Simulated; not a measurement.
ZnS

```
CELL_PARAMETERS angstrom
3.88574 0.00000 0.00000
-1.94287 3.36515 0.00000
0.00000 0.00000 6.35627
ATOMIC_POSITIONS crystal
Zn 0.66667 0.33333 0.50000
Zn 0.33333 0.66667 0.00000
S 0.66667 0.33333 0.88500
S 0.33333 0.66667 0.38500
```

Space group P6₃mc; computed pressure about −5 GPa in this cell.

These are results of an electronic-structure code, Kohn-Sham DFT of a periodic cell, RPBE with D4, built-in PAW, not measurements.

**What will maps of the valence pseudo-density and electron localisation function show?**

Zn–S (2.45 Å): ρ at the midpoint is about 0.41 e/Å³; the ELF peaks at about 0.90 in the valence shell of S, 0.9 Å from its nucleus, and is about 0.55 at the midpoint.

**Does the calculation make it a metal, or give it a gap?**

It is gapped, with a Kohn–Sham gap of 2.2 eV on the k-point mesh, an upper bound to the gap of this method.

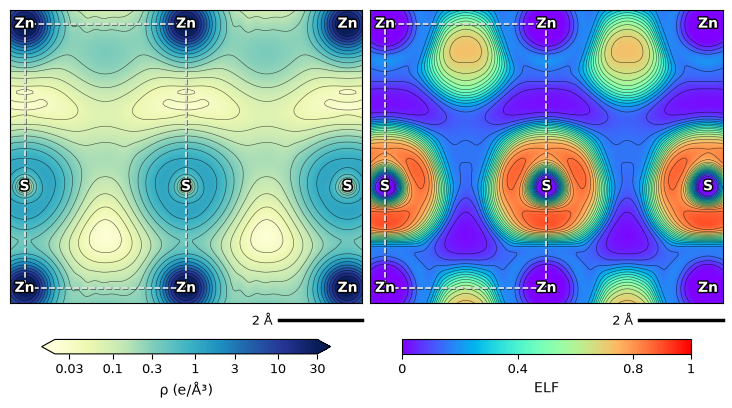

Computed valence pseudo-density and electron localisation function on the (010) plane of the conventional cell, in this order. 

Run time: the RPBE+D4 single point behind this (4 atoms in its input) took 3.5 s of wall time on 2 threads of AMD EPYC 7R43 (Zen 3). The command was `dft run input.yaml --threads 2 --pin off --max-ram 5120MiB --backend cpu --events-out ev --progress --plain --runs-dir out`. The host was shared with other jobs. The program was a development build.
